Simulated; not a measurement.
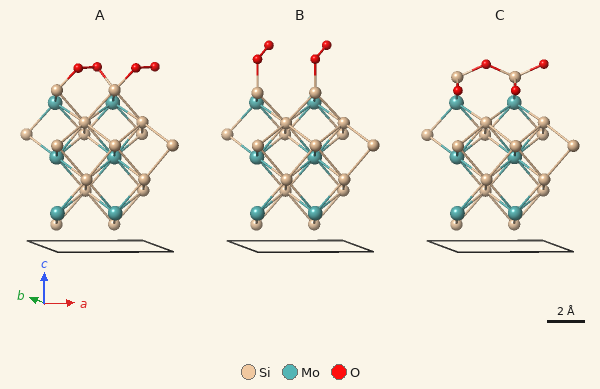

3 geometries from one constrained relaxation of a slab of composition Si$_{6}$Mo$_{3}$O$_{2}$ (cut from the I4/mmm phase), in shuffled order. Style: ball-and-stick. Shown: the 2 × 1 repeat of the cell, outlined in the plane, without the vacuum, from a free direction.

Case: O2 put at a top Si site. The slab is the (1 0 1) face of Si2Mo with O2 on it. 4 atoms are held fixed.

All numbers below come from an electronic-structure code, DFT PBEsol, scalar-relativistic, plane waves, PAW. (plane-wave cutoff 420 eV; k-point mesh 10 × 7 × 1; occupations gaussian; smearing width 0.1 eV; no spin polarisation; dipole correction; atoms relaxed in a fixed cell; force threshold 0.03 eV/Å; at most 70 steps)

**Put them in the order of the run, from the start to the converged end.**

B, A, C. They are steps 0, 15, 35, at +6.563 eV per cell of the calculation, +4.856 eV per cell of the calculation relative to the last. Over 34 accepted moves (35 points after the start) the energy falls by 6.563 eV per cell of the calculation. The largest force component left free by the constraints goes from 1.7 to 0.014 eV/Å. The line search rejected the trial step at point 11 of the run, counted from 0. The forces were under the threshold at step 24 (counted from 0), but the run went on from there. The largest move is that of an O atom, 1.95 Å at 36° to the normal (−c side). Largest moves by element: O 1.95 Å, Si 0.93 Å, Mo 0.02 Å. The cell stays as it was. Near-neighbour distances that change, for instance: O–Si 3.678 → 1.748 Å, Mo–O 3.660 → 2.104 Å, O–O 1.235 → 2.591 Å, O–Si 2.739 → 1.747 Å. New near contacts form, among them: Mo–O (3.66 → 2.10 Å), O–Si (2.74 → 1.75 Å), O–Si (3.68 → 1.75 Å). Near contacts open, among them: O–O (1.23 → 2.59 Å). Bond angles that change, for instance: Mo–Si–Mo 122.1° → 100.0°, Mo–Si–Mo 77.6° → 58.7°, Mo–Si–O 110.1° → 121.3°. Cost: 15 min on 4 threads of Intel(R) Xeon(R) Platinum 8259CL CPU @ 2.50GHz (Skylake/Cascade Lake), with other jobs on the host, peak memory 1.3 GiB.

Limits of the set-up: the periodic images lie only 3.2 Å apart, so the values are limited by the cell's size.
